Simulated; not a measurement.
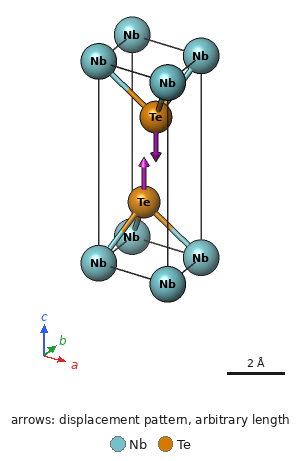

One vibrational mode of a crystal of NbTe2 at the zone centre. Displacements are drawn as purple arrows; their common scale and sign are arbitrary. Style: ball-and-stick. Shown: the cell of the calculation, slightly off an axis.

The calculation used DFT PBE, scalar-relativistic, plane waves, PAW.

Input file:
```yaml
crystal:
  lattice:
    - [3.678773502, 2.9e-09, 0.0]
    - [-1.8393867535, 3.1859113061, 0.0]
    - [0.0, 0.0, 7.3868821418]
  atoms:
    - { symbol: Nb, position: [0.0, 0.0, 0.0] }
    - { symbol: Te, position: [0.6666666667, 0.3333333333, 0.7496926878] }
    - { symbol: Te, position: [0.3333333333, 0.6666666667, 0.2503073122] }
basis:
  ecutwfc: 420
kpoints:
  mp_grid: { grid: [12, 12, 8] }
hamiltonian:
  xc: pbe
scf:
  occupations: { method: fermi_dirac, width: 0.15 }
output:
  eigenvalues: true
phonons:
  method: dfpt
  eigenvectors: true
  qmesh: [2, 2, 1]
  temperatures: { t_max: 1000, t_step: 100 }
  qpath:
    path:
      - [[0.0, 0.0, 0.0], [0.5, 0.0, 0.0], [0.33333333, 0.33333333, 0.0], [0.0, 0.0, 0.0], [0.0, 0.0, 0.5], [0.5, 0.0, 0.5], [0.33333333, 0.33333333, 0.5], [0.0, 0.0, 0.5]]
      - [[0.5, 0.0, 0.5], [0.5, 0.0, 0.0]]
      - [[0.33333333, 0.33333333, 0.5], [0.33333333, 0.33333333, 0.0]]
    npoints: 8
```

Command:
```bash
dft run input.yaml --threads 1 --pin off --max-ram 2560MiB --backend cpu --events-out ev --progress --plain --runs-dir out
```

The frequencies depend somewhat on the k-mesh and the smearing.

> Describe the mode and give its frequency.

This is the A₁g mode at 149 cm⁻¹, optical level 2 of 4, counted from below, Raman-active by symmetry. The Nb atoms stay at rest; all motion is along c; atoms of one kind move against one another, with no net shift of their sublattice.

Timing: the PBE phonon run behind this needed 4.8 min of wall time on one thread of AMD EPYC 9R45 (Zen 5), with a peak memory of 1.8 GiB. The host was shared, and the program was a development build.
